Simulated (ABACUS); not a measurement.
# Electronic-structure run, with input and output: HgF2 (part 2 of 2)

Continued. System: HgF2 (Fm-3m, 3 atoms in the cell). Method: Kohn-Sham DFT of a periodic cell, LDA, PseudoDojo NC SR 0.4.1 LDA standard, no spin polarisation (ABACUS 3.10.1); cutoff 1142.88 eV, 6×6×6 k-mesh, fermi-dirac of 0.05 eV. The structure derives from an entry of the Crystallography Open Database.

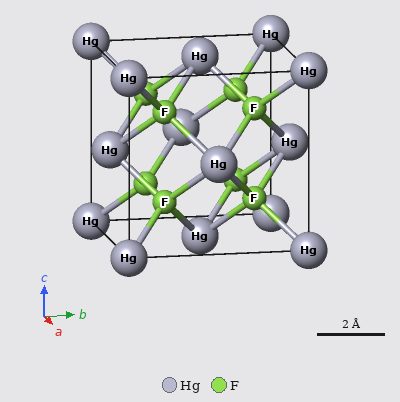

*The structure as given in the input (ball-and-stick view of the cell 4 times as large as that of the calculation, set on its symmetry axes, seen slightly off an axis). An atom can appear more than once, as a periodic image.*

**The program's output, continued**
```
 PW ALGORITHM --------------- ION=   1  ELEC=   4--------------------------------

 Density error is 0.000192947539063
                          Error Threshold = 9.16121525933e-06
----------------------------------------------------------
     Energy           Rydberg                 eV
----------------------------------------------------------
 E_KohnSham     -431.6822846919      -5873.3387974680
 E_Harris       -431.7357481191      -5874.0662047124
 E_Fermi        0.5139347189         6.9924405775
----------------------------------------------------------

 PW ALGORITHM --------------- ION=   1  ELEC=   5--------------------------------

 Density error is 5.20442365591e-06
                          Error Threshold = 5.67492761949e-07
----------------------------------------------------------
     Energy           Rydberg                 eV
----------------------------------------------------------
 E_KohnSham     -431.6823091328      -5873.3391300033
 E_Harris       -431.6764113451      -5873.2588864849
 E_Fermi        0.5133860388         6.9849754011
----------------------------------------------------------

 PW ALGORITHM --------------- ION=   1  ELEC=   6--------------------------------

 Density error is 4.9254412688e-07
                          Error Threshold = 1.53071283997e-08
----------------------------------------------------------
     Energy           Rydberg                 eV
----------------------------------------------------------
 E_KohnSham     -431.6823099506      -5873.3391411297
 E_Harris       -431.6809442330      -5873.3205595886
 E_Fermi        0.5135249199         6.9868649760
----------------------------------------------------------

 PW ALGORITHM --------------- ION=   1  ELEC=   7--------------------------------

 Density error is 1.12435268642e-08
                          Error Threshold = 1.44865919671e-09
----------------------------------------------------------
     Energy           Rydberg                 eV
----------------------------------------------------------
 E_KohnSham     -431.6823100349      -5873.3391422774
 E_Harris       -431.6822889639      -5873.3388555922
 E_Fermi        0.5135496237         6.9872010883
----------------------------------------------------------

 PW ALGORITHM --------------- ION=   1  ELEC=   8--------------------------------

 Density error is 1.60421381394e-09
                          Error Threshold = 3.30691966593e-11
----------------------------------------------------------
     Energy           Rydberg                 eV
----------------------------------------------------------
 E_KohnSham     -431.6823100375      -5873.3391423130
 E_KS(sigma->0) -431.6823087143      -5873.3391243090
 E_Harris       -431.6822915933      -5873.3388913668
 E_band         -36.6599254935       -498.7838749667
 E_one_elec     -196.4863096586      -2673.3333903490
 E_Hartree      112.3795546636       1529.0022821274
 E_xc           -76.3828078274       -1039.2414156910
 E_Ewald        -271.1927445687      -3689.7665823924
 E_entropy(-TS) -0.0000026465        -0.0000360081
 E_descf        0.0000000000         0.0000000000
 E_exx          0.0000000000         0.0000000000
 E_Fermi        0.5135500558         6.9872069665
----------------------------------------------------------

 charge density convergence is achieved
 final etot is -5873.3391423 eV
 EFERMI = 6.9872069665 eV

 STATE ENERGY(eV) AND OCCUPATIONS    NSPIN == 1
 1/4 kpoint (Cartesian) = 0.0000 0.0000 0.0000 (3719 pws)
       1       -105.043     0.00925926
       2       -53.2609     0.00925926
       3       -53.2609     0.00925926
       4       -53.2609     0.00925926
       5       -14.1717     0.00925926
       6       -13.1908     0.00925926
       7        1.37221     0.00925926
       8        1.37221     0.00925926
       9        1.37221     0.00925926
      10        3.34096     0.00925926
      11        3.34096     0.00925926
      12        5.02160     0.00925926
      13        5.02160     0.00925926
      14        5.02160     0.00925926
      15        6.58058     0.00925654
      16        6.58058     0.00925654
      17        6.58058     0.00925654
      18        7.25795    4.10228e-05
      19        18.0632        0.00000
      20        18.0632        0.00000
      21        18.0632        0.00000
      22        21.6384        0.00000
      23        26.0955        0.00000
      24        26.0955        0.00000
      25        28.3770        0.00000
      26        28.3770        0.00000
      27        28.3770        0.00000

 2/4 kpoint (Cartesian) = 0.11785 0.11785 0.11785 (3737 pws)
       1       -105.043      0.0740741
       2       -53.2615      0.0740741
       3       -53.2610      0.0740741
       4       -53.2610      0.0740741
       5       -14.0900      0.0740741
       6       -13.2574      0.0740741
       7        1.49635      0.0740741
       8        1.49635      0.0740741
       9        1.70211      0.0740741
      10        3.25931      0.0740741
      11        3.25931      0.0740741
      12        4.17677      0.0740741
      13        4.96826      0.0740741
      14        4.96826      0.0740741
      15        6.16839      0.0740741
      16        6.50923      0.0740689
      17        6.50923      0.0740689
      18        8.38797    5.04392e-14
      19        16.6578    7.45196e-86
      20        18.4266        0.00000
      21        18.4266        0.00000
      22        23.5460        0.00000
      23        25.1588        0.00000
      24        25.1588        0.00000
      25        27.3359        0.00000
      26        28.6120        0.00000
      27        28.6120        0.00000

 3/4 kpoint (Cartesian) = 0.23570 0.23570 0.23570 (3723 pws)
       1       -105.043      0.0740741
       2       -53.2626      0.0740741
       3       -53.2612      0.0740741
       4       -53.2612      0.0740741
       5       -13.8887      0.0740741
       6       -13.4242      0.0740741
       7        1.73580      0.0740741
       8        1.73580      0.0740741
       9        2.58003      0.0740741
      10        3.22252      0.0740741
      11        3.25541      0.0740741
      12        3.25541      0.0740741
      13        4.62159      0.0740741
      14        4.62159      0.0740741
      15        5.08530      0.0740741
      16        6.45933      0.0740721
      17        6.45933      0.0740721
      18        10.1151    5.02219e-29
      19        15.1477    9.73776e-73
      20        19.2134        0.00000
      21        19.2134        0.00000
      22        24.1608        0.00000
      23        24.2693        0.00000
      24        24.2693        0.00000
      25        26.2715        0.00000
      26        28.2044        0.00000
      27        28.2044        0.00000

 4/4 kpoint (Cartesian) = 0.35355 0.35355 0.35355 (3750 pws)
       1       -105.043      0.0370370
       2       -53.2632      0.0370370
       3       -53.2613      0.0370370
       4       -53.2613      0.0370370
       5       -13.6882      0.0370370
       6       -13.6052      0.0370370
       7        1.83399      0.0370370
       8        1.83399      0.0370370
       9        2.85489      0.0370370
      10        3.44166      0.0370370
      11        3.44166      0.0370370
      12        3.73563      0.0370370
      13        3.84679      0.0370370
      14        4.24629      0.0370370
      15        4.24629      0.0370370
      16        6.47115      0.0370358
      17        6.47115      0.0370358
      18        11.0124    4.04075e-37
      19        14.4872    2.65888e-67
      20        19.6426        0.00000
      21        19.6426        0.00000
      22        23.6020        0.00000
      23        24.0195        0.00000
      24        24.0195        0.00000
      25        26.0206        0.00000
      26        27.8872        0.00000
      27        27.8872        0.00000

------------------------------------------------------------------------------------------
 TOTAL-FORCE (eV/Angstrom)
------------------------------------------------------------------------------------------
                       Hg1         0.0000000000         0.0000000000         0.0000000000
                        F1         0.0000000000         0.0000000000         0.0000000000
                        F2         0.0000000000         0.0000000000         0.0000000000
------------------------------------------------------------------------------------------

----------------------------------------------------------------
 TOTAL-STRESS (KBAR)
----------------------------------------------------------------
       -53.1259599257         0.0000000000        -0.0000000000
         0.0000000000       -53.1259599257        -0.0000000000
         0.0000000000        -0.0000000000       -53.1259599257
----------------------------------------------------------------
 TOTAL-PRESSURE: -53.125960 KBAR

 --------------------------------------------
 !FINAL_ETOT_IS -5873.3391423130160547 eV
 --------------------------------------------
```

**Standard output**
```
ABACUS v3.10.1
Total thread number: 4,Local thread limit: 192

               Atomic-orbital Based Ab-initio Computation at UStc

 dft_functional readin is: pz
 dft_functional in pseudopot file is: SLAPWNOGXNOGC
 Please make sure this is what you need
 dft_functional readin is: pz
 dft_functional in pseudopot file is: SLA PW NOGXNOGC
 Please make sure this is what you need

%%%%%%%%%%%%%%%%%%%%%%%%%%%%%%%%%%%%%%%%%%%%%%%%%%%%%%%%%%%%%%%%%%%%%%%%%%%%%%%%%%%%%%%%%%%%%%%%%%%%%%%%%
 Warning: the number of valence electrons in pseudopotential > 12 for Hg: [Xe] 4f14 5d10 6s2
 Pseudopotentials with additional electrons can yield (more) accurate outcomes, but may be less efficient.
 If you're confident that your chosen pseudopotential is appropriate, you can safely ignore this warning.
%%%%%%%%%%%%%%%%%%%%%%%%%%%%%%%%%%%%%%%%%%%%%%%%%%%%%%%%%%%%%%%%%%%%%%%%%%%%%%%%%%%%%%%%%%%%%%%%%%%%%%%%%

 UNIFORM GRID DIM        : 45 * 45 * 45
 UNIFORM GRID DIM(BIG)   : 45 * 45 * 45
 ---------------------------------------------------------
 Self-consistent calculations for electrons
 ---------------------------------------------------------
 SPIN    KPOINTS         PROCESSORS  THREADS
 1       16              4           4
 ---------------------------------------------------------
 Use plane wave basis
 ---------------------------------------------------------
 ELEMENT NATOM       XC
 Hg      1
 F       2
 ---------------------------------------------------------
 Initial plane wave basis and FFT box
 ---------------------------------------------------------
 -------------------------------------------
 SELF-CONSISTENT :
 -------------------------------------------
 START CHARGE      : atomic
 ITER       ETOT/eV          EDIFF/eV         DRHO
 DA1     -5.87128331e+03   0.00000000e+00   3.5919e-01
 DA2     -5.87249326e+03  -1.20994868e+00   3.0075e-01
 DA3     -5.87332846e+03  -8.35199908e-01   3.1148e-03
 DA4     -5.87333880e+03  -1.03364581e-02   1.9295e-04
 DA5     -5.87333913e+03  -3.32535270e-04   5.2044e-06
 DA6     -5.87333914e+03  -1.11263920e-05   4.9254e-07
 DA7     -5.87333914e+03  -1.14769871e-06   1.1244e-08
 DA8     -5.87333914e+03  -3.56472942e-08   1.6042e-09
----------------------------------------------------------------
 TOTAL-STRESS (KBAR)
----------------------------------------------------------------
       -53.1259599257         0.0000000000        -0.0000000000
         0.0000000000       -53.1259599257        -0.0000000000
         0.0000000000        -0.0000000000       -53.1259599257
----------------------------------------------------------------
 TOTAL-PRESSURE: -53.125960 KBAR
```

This output came from the following input.

**Input file**
```
INPUT_PARAMETERS
suffix              HgF2
calculation         scf
basis_type          pw
pseudo_dir          ./
symmetry            1
dft_functional      pz
ecutwfc             84
pseudo_rcut         7
nspin               1
nbands              27
ks_solver           dav
smearing_method     fd
smearing_sigma      0.00367493
scf_thr             1e-08
scf_nmax            100
mixing_type         broyden
mixing_beta         0.7
cal_force           1
cal_stress          1
out_chg             1
kpar                4
```

**File STRU**
```
ATOMIC_SPECIES
Hg 200.5920 Hg.upf
F 18.9984 F.upf

LATTICE_CONSTANT
7.4027593915

LATTICE_VECTORS
0.0000000000 0.7071067812 0.7071067812
0.7071067812 0.0000000000 0.7071067812
0.7071067812 0.7071067812 0.0000000000

ATOMIC_POSITIONS
Cartesian

Hg
0.0
1
0.0000000000 0.0000000000 0.0000000000 1 1 1

F
0.0
2
1.0606601718 1.0606601718 1.0606601718 1 1 1
0.3535533906 0.3535533906 0.3535533906 1 1 1
```

**File KPT**
```
K_POINTS
0
Gamma
6 6 6 0 0 0
```

Launched with:
```bash
OMP_NUM_THREADS=1 mpirun -np 4 abacus > log
```

**Key numbers**

- outcome: converged
- space group (tolerance 0.01 Å): Fm-3m (225)
- electrons treated: 34
- free energy: −5873.3391 eV
- Fermi energy: 6.987 eV
- gap on the k-point mesh: 0.68 eV
- pressure: −5.31 GPa
- largest force (length of the vector): under 0.001 eV/Å
- hardware: 4 threads of Intel Xeon (Granite Rapids), 32 GiB of memory available, shared host

**Remarks**

Spin–orbit coupling is left out, which matters for Hg. The cell is under a tension of 5.3 GPa at this level, so it is not at its volume of zero pressure.
